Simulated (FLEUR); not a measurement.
System: HgTe, space group Cmcm (No. 63).

Structure:
```yaml
crystal:
  lattice:
    - [2.99252, -3.46693, 0.00000]
    - [2.99252, 3.46693, 0.00000]
    - [0.00000, 0.00000, 5.79816]
  atoms:
    - { symbol: Hg, position: [0.65695, 0.34305, 0.25000] }
    - { symbol: Hg, position: [0.34305, 0.65695, 0.75000] }
    - { symbol: Te, position: [0.21519, 0.78481, 0.25000] }
    - { symbol: Te, position: [0.78481, 0.21519, 0.75000] }
```

Computed with FLEUR MaX-R8.1 (later development tree): all-electron LAPW DFT, no spin polarisation; energies at scaled volumes of the given cell, shape and fractions fixed, counted from the fit's minimum, third-order Birch-Murnaghan fit. Level: r2SCAN.

```
         setting                         value
          k mesh                         6×6×5
     occupations                   Fermi–Dirac
  smearing width                       0.05 eV
      potentials                  all electron
program settings  basis FLAPW, kmax 4.1 1/bohr
```

Predict the energy against volume. The volume takes the values 28.27, 28.87, 30.08, 31.28, 31.88 Å³/atom.

A third-order Birch–Murnaghan fit gives V0 = 29.18 Å³/atom, B0 = 49.6 GPa and B′ = 5.3. The energy is 4.67 meV/atom at volume 28.27 Å³/atom and 32.16 meV/atom at 31.88 Å³/atom; the lowest computed point is at volume 28.87 Å³/atom (0.51 meV/atom), and no other minimum shows.

```json
{"volume (Å³/atom)": "28.27", "energy (meV/atom)": "4.67"}
{"volume (Å³/atom)": "28.87", "energy (meV/atom)": "0.51"}
{"volume (Å³/atom)": "30.08", "energy (meV/atom)": "4.01"}
{"volume (Å³/atom)": "31.28", "energy (meV/atom)": "20.23"}
{"volume (Å³/atom)": "31.88", "energy (meV/atom)": "32.16"}
```

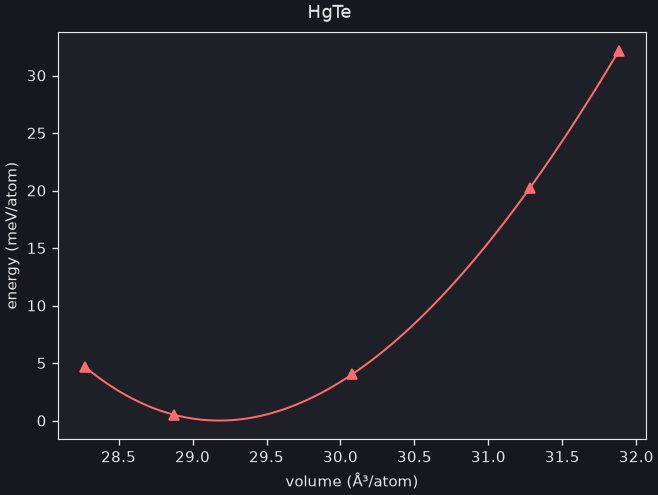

Caveats: spin-orbit coupling left out, heavy elements; the atomic fractions, and in a volume scan the shape, are frozen while scaling, which makes layered, chain and framework solids too stiff.
